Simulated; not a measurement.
```cif
data_structure
_symmetry_space_group_name_H-M 'P 1'
_symmetry_Int_Tables_number 1
_cell_length_a 4.6009
_cell_length_b 4.2428
_cell_length_c 5.8658
_cell_angle_alpha 90.000
_cell_angle_beta 90.000
_cell_angle_gamma 90.000
_cell_volume 114.50
loop_
_atom_site_label
_atom_site_type_symbol
_atom_site_fract_x
_atom_site_fract_y
_atom_site_fract_z
_atom_site_occupancy
C1 C 0.00000 0.00000 0.00000 1
C2 C 0.50000 0.50000 0.00000 1
C3 C 0.00000 0.50000 0.50000 1
C4 C 0.50000 0.00000 0.50000 1
O1 O 0.00000 0.21968 0.88327 1
O2 O 0.50000 0.71968 0.88327 1
O3 O 0.00000 0.78032 0.11673 1
O4 O 0.50000 0.28032 0.11673 1
O5 O 0.00000 0.28032 0.38327 1
O6 O 0.50000 0.78032 0.38327 1
O7 O 0.00000 0.71968 0.61673 1
O8 O 0.50000 0.21968 0.61673 1
```

Space group Cmce; a cell that goes back to a database of computed crystals (as listed there, or changed since), not necessarily the ambient phase; computed pressure about 9 GPa in this cell.

All numbers below come from DFT LDA, scalar-relativistic, plane waves, PAW.

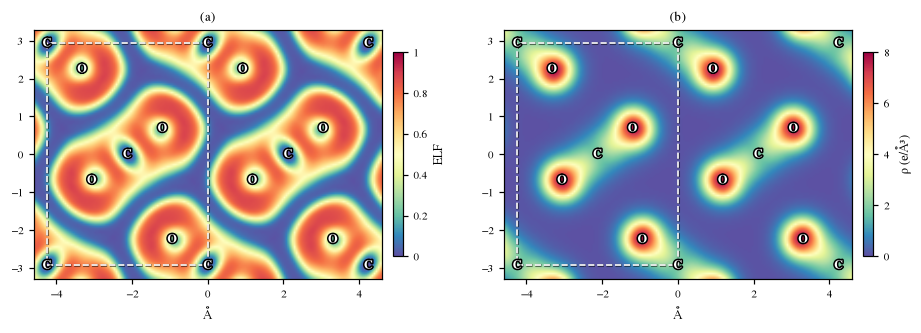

CO$_{2}$. (a) ELF; (b) valence electron density on the (100) plane of the conventional cell.

In a PAW calculation such maps are meaningful between the atoms, not at the nuclei.

> Describe what can be read from this map.

The section cuts through C and O sites.
C–O (1.16 Å): ρ is about 3.7 e/Å³ halfway; the ELF peaks at about 0.80 between the atoms (inside overlapping PAW spheres, so only a guide); a short, multiple covalent bond.
Between the atoms the lowest density in this plane is 0.04 e/Å³.

Cost: the LDA cell relaxation behind this (6 atoms in its input) took 21 s of wall time on 4 threads of Intel Xeon at 2.5 GHz (Skylake/Cascade Lake), with a peak memory of 0.41 GiB. Command: `dft run input.yaml --threads 4 --pin off --max-ram 10240MiB --backend cpu --events-out ev --progress --plain --runs-dir out`. The host was shared with other jobs. The program was a development build.
